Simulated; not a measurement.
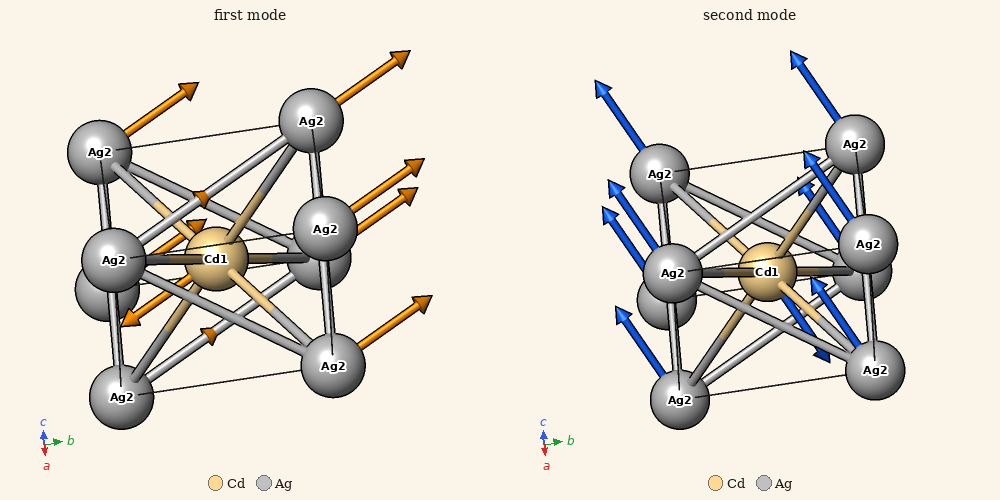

The system is CdAg (R-3m, No. 166; 2 atoms in the cell); the picture shows the reference structure; its two panels give the patterns of the first and the second mode as arrows. The energy is mapped over two normal modes frozen in (zone-centre modes of the 2-atom cell of this scan). The first coordinate is: amplitude of mode 4 (81 cm⁻¹), largest displacement; the second: amplitude of mode 5 (81 cm⁻¹), largest displacement. Nothing is relaxed (the cell and all other modes fixed). The grid has 5 × 5 points; 8 points were computed and 13 follow by symmetry. At 4 points there is no value. Points are written as (first, second). All energies are given in eV per cell relative to the lowest grid point. Level of theory: DFT LDA, scalar-relativistic, plane waves, PAW. Settings: cutoff 420 eV, k-mesh 18×18×18, gaussian smearing 0.15 eV, no spin polarisation.

Its coordinates:

```xyz
2
Lattice="1.4727 0.8503 4.6394 -1.4727 0.8503 4.6394 0.0000 -1.7005 4.6394" Properties=species:S:1:pos:R:3 pbc="T T T"
Cd    0.0000    0.0000    6.9591
Ag    0.0000    0.0000    0.0000
```

The input of one point:

```yaml
crystal:
  lattice:
    - [1.4726800775, 0.8502522392, 4.6393776834]
    - [-1.4726800775, 0.8502522392, 4.6393776834]
    - [0.0, -1.7005044783, 4.6393776834]
  atoms:
    - { symbol: Cd, position: [0.5, 0.5, 0.5] }
    - { symbol: Ag, position: [0.0, 0.0, 0.0] }
basis:
  ecutwfc: 420
kpoints:
  mp_grid: { grid: [18, 18, 18] }
hamiltonian:
  xc: lda
  pseudopotentials: { kind: paw }
scf:
  occupations: { method: gaussian, width: 0.15 }
output:
  forces: true
  stress: true
  eigenvalues: true
```

Range: amplitude of mode 4 (81 cm⁻¹), largest displacement from −0.343 to 0.343 Å; amplitude of mode 5 (81 cm⁻¹), largest displacement from −0.343 to 0.343 Å.

**What landscape does the calculation give?**

The lowest grid point is at (0.000 Å, 0.000 Å). It is the only kind of minimum in the scanned range. The highest grid point, (−0.343 Å, −0.343 Å), lies 0.454 eV above the lowest.

```csv
"second ↓, first →",−0.343,−0.172,0.000,0.172,0.343
0.343,0.454,0.313,0.263,0.313,0.454
0.172,0.319,–,0.072,–,0.319
0.000,0.260,0.072,0.000,0.072,0.260
−0.172,0.319,–,0.072,–,0.319
−0.343,0.454,0.313,0.263,0.313,0.454
```

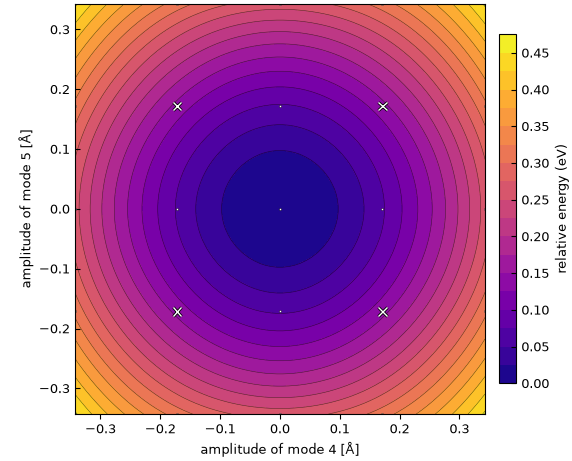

Drawn: filled contours, crosses at grid points without a value, dots at the grid points. Between grid points the surface is interpolated.

The whole map (8 points run) took 31 min on 1 thread of Arm Neoverse N1, with other jobs on the host.
